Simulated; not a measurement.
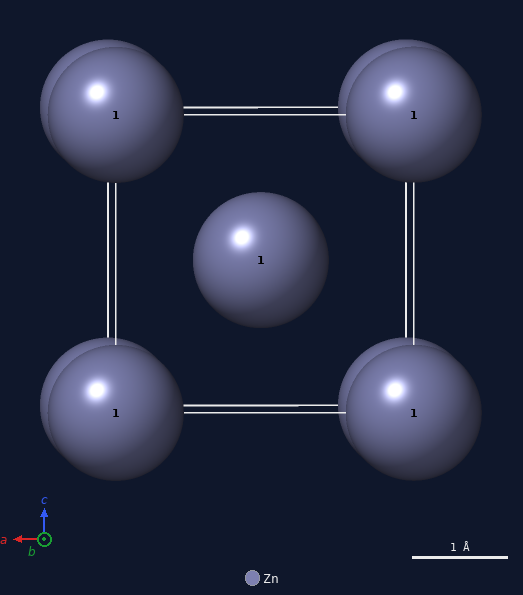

Reference structure: a symmetric starting cell of Zn. A spheres-only model of the conventional cell (2 times the calculation's cell), seen from a free direction. Lengths and directions refer to the drawn axes.

Method: DFT PBEsol, scalar-relativistic, plane waves, PAW. (plane-wave cutoff 420 eV; k-point mesh 16 × 16 × 16; occupations gaussian; smearing width 0.1 eV; no spin polarisation)

Now this is done to it. The cell is strained by −2.4 % roughly along [1 −3 0], −3.2 % roughly along [3 1 −3], −3.6 % along [2 1 2] (volume −9.0 %), the atoms keeping their fractional coordinates. No relaxation follows. The starting cell wasn't computed here and needn't be at equilibrium, so the pressure needn't be due to the change alone.

### What does the calculation give for the changed structure?

The pressure is 1.7 GPa (not all of it need come from the change, since the unchanged cell can be under pressure at this level too). The principal stresses (compression positive) are 1.9 GPa along b and 1.5 GPa across it. All forces vanish by symmetry. Some distances before and after: Zn–Zn 2.718 → 2.622 to 2.641 Å. The space group (tolerance 0.01 Å) goes from Im-3m (No. 229) to C2/m (No. 12).

The changed structure in the same view:

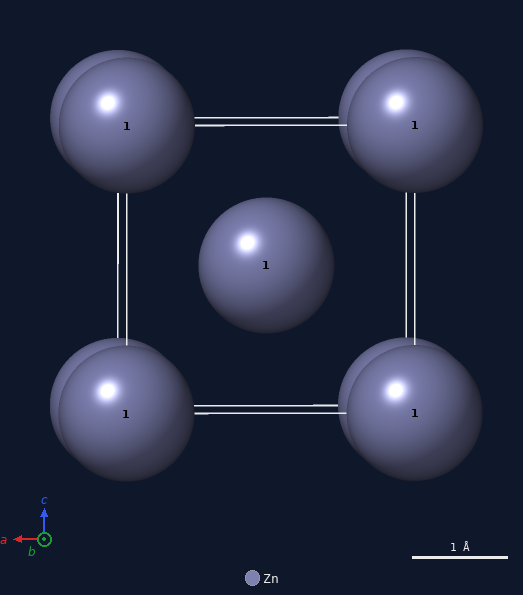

Time and hardware: the PBEsol single point behind this needed 13 s of wall time on one thread of Intel Xeon 6975P-C (Granite Rapids), with a peak memory of 0.65 GiB. Launch command: `dft run input.yaml --threads 1 --pin off --max-ram 1331MiB --backend cpu --events-out ev --progress --plain --runs-dir out`. The host was shared with other jobs. The program was a development build.
